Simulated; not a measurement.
# Cost and result for the bulk modulus of BP

**What was measured.** The bulk modulus of BP (F-43m) is reported as 174 GPa at 300 K (arxiv:1901.06272). The runs below try to reproduce it.

It takes space group F-43m (No. 216, cubic). Conventional cell: a = 4.538 Å, b = 4.538 Å, c = 4.538 Å, α = 90.00°, β = 90.00°, γ = 90.00°. Around P (site symmetry -43m) lie 4 B at 1.97 Å. Around B (site symmetry -43m) lie 4 P at 1.97 Å.

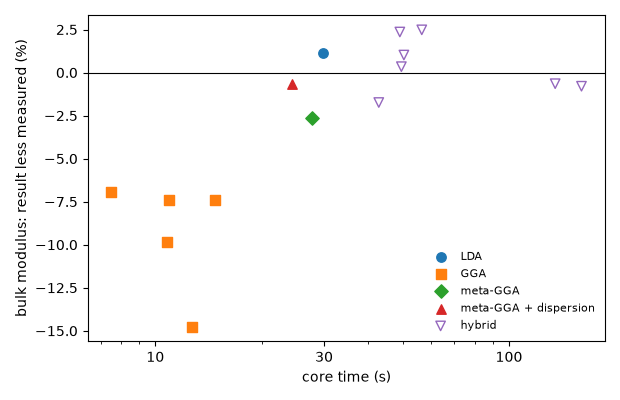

Miss against cost for the timed runs; open symbols mark coarse meshes.

```csv
rung,level,program and potentials,cutoff (eV),k mesh,smearing,core time,chip,bulk modulus (GPa),miss,notes
GGA,PBE,"unnamed code, built-in PAW, small cores where the set has them",420,10 × 10 × 10,fermi-dirac 0.05,7.5 s,Arm Neoverse V2,161.9,-7.0 %,-
GGA,revPBE,"unnamed code, built-in PAW",420,10 × 10 × 10,fermi-dirac 0.05,11 s,Arm Neoverse V1,156.9,-9.8 %,"potentials made for PBE, which the program adapts in part"
GGA,BPBE,"unnamed code, built-in PAW",420,10 × 10 × 10,fermi-dirac 0.05,11 s,Intel Xeon,161.1,-7.4 %,"potentials made for PBE, which the program adapts in part"
GGA,BLYP,"unnamed code, built-in PAW",420,10 × 10 × 10,fermi-dirac 0.05,13 s,Intel Xeon,148.3,-14.8 %,"potentials made for PBE, which the program adapts in part"
GGA,PBE,"unnamed code, SPMS NC",789,10 × 10 × 10,fermi-dirac 0.05,15 s,Arm Neoverse V2,161.1,-7.4 %,-
meta-GGA + dispersion,r2SCAN+D3(BJ),"unnamed code, built-in PAW",500,10 × 10 × 10,fermi-dirac 0.05,24 s,Intel Xeon,172.9,-0.6 %,"potentials made for PBE, which the program adapts in part"
meta-GGA,r2SCAN,"unnamed code, built-in PAW",500,10 × 10 × 10,fermi-dirac 0.05,28 s,AMD EPYC 7R43 Zen 3,169.4,-2.6 %,"potentials made for PBE, which the program adapts in part"
LDA,LDA,"unnamed code, JTH PAW LDA",870,10 × 10 × 10,fermi-dirac 0.05,30 s,Arm Neoverse V1,176.0,+1.1 %,-
hybrid,revPBE0,"unnamed code, built-in PAW",420,5 × 5 × 5,fermi-dirac 0.05,43 s,Arm Neoverse V2,171.0,-1.7 %,"coarse mesh; potentials made for PBE, which the program adapts in part"
hybrid,r2SCAN0,"unnamed code, built-in PAW",500,5 × 5 × 5,fermi-dirac 0.05,49 s,AMD EPYC 9R45 Zen 5,178.1,+2.4 %,"coarse mesh; potentials made for PBE, which the program adapts in part"
hybrid,PBE0,"unnamed code, built-in PAW",420,5 × 5 × 5,fermi-dirac 0.05,50 s,Arm Neoverse V2,174.6,+0.3 %,"coarse mesh; potentials made for PBE, which the program adapts in part"
hybrid,BHLYP,"unnamed code, built-in PAW",420,5 × 5 × 5,fermi-dirac 0.05,50 s,INTEL XEON PLATINUM 8581C Emerald Rapids,175.8,+1.0 %,"coarse mesh; potentials made for PBE, which the program adapts in part"
hybrid,HSEsol,"unnamed code, built-in PAW",420,5 × 5 × 5,fermi-dirac 0.05,57 s,Arm Neoverse V1,178.3,+2.5 %,"coarse mesh; potentials made for PBE, which the program adapts in part"
hybrid,HSE03,"unnamed code, built-in PAW",420,5 × 5 × 5,fermi-dirac 0.05,2.3 min,AMD EPYC Zen 3,172.9,-0.6 %,"coarse mesh; potentials made for PBE, which the program adapts in part"
hybrid,r2SCAN-EpsX,"unnamed code, built-in PAW",500,5 × 5 × 5,fermi-dirac 0.05,2.7 min,AMD EPYC 7B13 Zen 3,172.6,-0.8 %,"coarse mesh; potentials made for PBE, which the program adapts in part; exact-exchange share 1/ε∞"
```

Times are single runs on shared hosts and different chips, so they are rough; meshes, cutoffs and the tasks' sizes weigh on the time. Task: equation of state. All rows: no spin polarisation. Smearing widths are in eV. The cell comes from a database and isn't always the measured one. Meshes differ between rows, which moves values too. Meshes are those of the run's cell of 2 atoms unless a note names another. Misses use the values as printed. Runs on faulty files, with rough fits or with known faults for this quantity aren't shown. No row holds spin-orbit coupling.

By rung: LDA 176.0; GGA 148.3 to 161.9; meta-GGA + dispersion 172.9; meta-GGA 169.4; hybrid on coarse meshes 171.0 to 178.3 (GPa). Measured: 174 GPa at 300 K (arxiv:1901.06272). Closest, coarse meshes and atomic bases left aside, is r2SCAN+D3(BJ) (-0.6 %), and PBE misses by -7.4 % to -7.0 % on plain settings. The runs are for a static lattice, while measurements hold temperature and zero-point motion.
